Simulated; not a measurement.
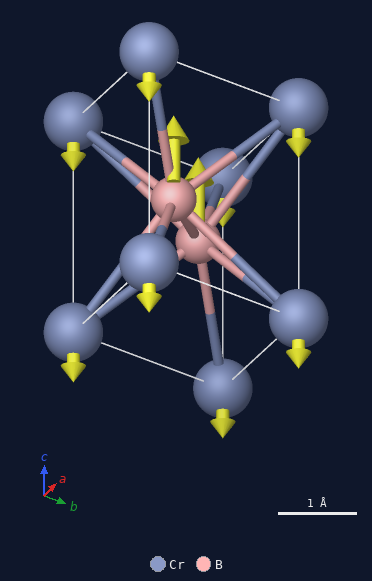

Normal modes of a crystal of CrB$_{2}$, at the zone centre. The optical levels lie at 441 (×2), 452, 556, 948 (×2) cm⁻¹. One mode is drawn. Displacements are drawn as yellow arrows; their common scale and sign are arbitrary. A ball-and-stick model of the cell of the calculation, seen from a free direction.

Level of theory: DFT LDA, scalar-relativistic, plane waves, PAW. (plane-wave cutoff 420 eV; k-point mesh 18 × 18 × 14; occupations fermi dirac; smearing width 0.15 eV; no spin polarisation)

The frequencies depend somewhat on the k-mesh and the smearing.

**To which level does it belong?**

The level at 452 cm⁻¹. This is the A₂u mode, optical level 2 of 4, counted from below, infrared-active by symmetry. The B sublattice moves against the Cr sublattice, along c; the kinetic energy is shared as B 71 %, Cr 29 %. In this calculation the crystal has no gap, so free carriers would screen its infrared response.

Limits of the set-up: an element that often carries a moment was run without spin polarisation.

Time and hardware: a run of the LDA phonon calculation behind this needed 2.5 min on one thread of Arm Neoverse N1, with a peak memory of 1 GiB. Command: `dft run input.yaml --threads 1 --pin off --max-ram 3072MiB --backend cpu --events-out ev --progress --plain --runs-dir out`. The host was shared with other jobs. The program was a development build.
